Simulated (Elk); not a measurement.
Structure data:

Space group Fm-3m (No. 225). a = 4.848 Å, b = 4.848 Å, c = 4.848 Å, α = 90.00°, β = 90.00°, γ = 90.00°
```
atom  site  symmetry       x       y       z
  Er    4a      m-3m  0.0000  0.0000  0.0000
   N    4b      m-3m  0.5000  0.0000  0.0000
```

Question: Say what kind of structure these coordinates give.

Answer: It has the composition ErN. It belongs to space group Fm-3m (No. 225) and has a face-centred cubic lattice. It belongs to the family called rock salt (NaCl type). In the cell are 4 Er, 4 N, which makes 4 formula units. Each Er is bonded to six N in an octahedral arrangement at 2.42 Å. N bonds to six Er in an octahedral arrangement at 2.42 Å. The bonds build a three-dimensional framework.

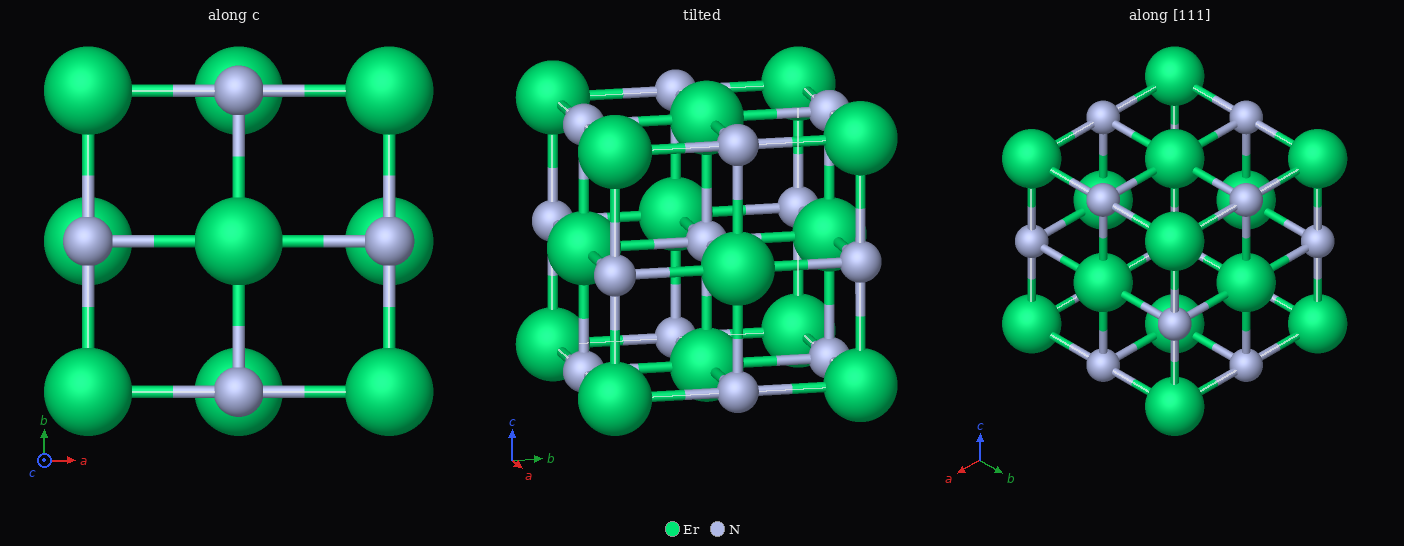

Shown here is a ball-and-stick view of the crystal, taken along the c axis, slightly off an axis and along [111]. The conventional unit cell is outlined; an atom on or near a face, edge or corner is repeated at each equivalent position.

The cell started as a structure as deposited in the Crystallography Open Database. Earlier steps of the study may have refined or changed the cell and positions. Elk was used for an electronic-structure calculation on it.

Timing: the Elk run behind this (2 atoms in its input) took 13 min on one thread (processor not recorded).
